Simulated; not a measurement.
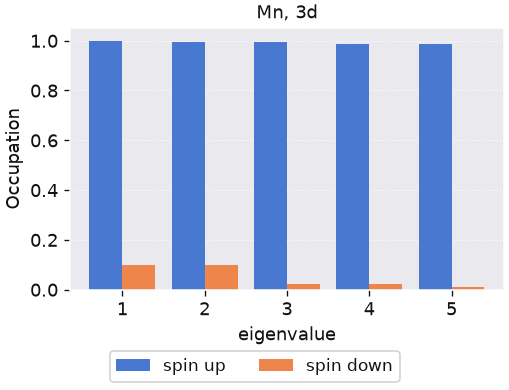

Eigenvalues of the local occupation matrix of the d shell (Löwdin-orthogonalised atomic projectors). System: MnCN2, space group R-3m (No. 166), 4 atoms in the cell, MnCN2 type. DFT PBE+U, scalar-relativistic, plane waves, PAW, Ueff = 4 eV on Mn d, spin-polarised, 7×7×7 k mesh.

Counting eigenvalues over 0.6 as filled, Mn has 5 filled d states (d⁵), 5 up and 0 down, high spin; the eigenvalues sum to 5.2. The small eigenvalues come from mixing with neighbours' orbitals.

Start of the run: from atoms, default search. Such runs often end in metastable states, so this need not be the lowest one. The atoms aren't at rest in this cell (largest force 0.4 eV/Å), so the relaxed material can differ. The cell is at 5 GPa in this functional.

Cost: the run behind this (4 atoms in its input) took 7 s of wall time on 2 threads of Intel Xeon Platinum 8488C (Sapphire Rapids). The host was shared, so the time is rough. The program was a development build.
